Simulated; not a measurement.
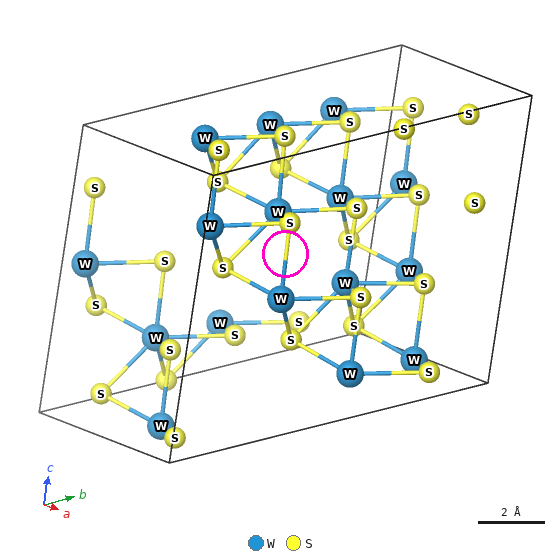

We look at a ball-and-stick model of the crystal slightly off an axis. The edges of the supercell are marked. The host is WS₂, in a cell of 39 sites, and the cell is neutral. A ring marks the defect's site.

**What defect is present?**

A sulfur vacancy. Around the empty site lie three W at about 2.4 Å.

The atoms were relaxed in the host's cell with the program, DFT PBE, scalar-relativistic, plane waves, PAW.

Timing: the PBE relaxation behind this needed 3.3 min of wall time on 4 threads of Intel Xeon Platinum 8488C (Sapphire Rapids). Shared machine; development build.
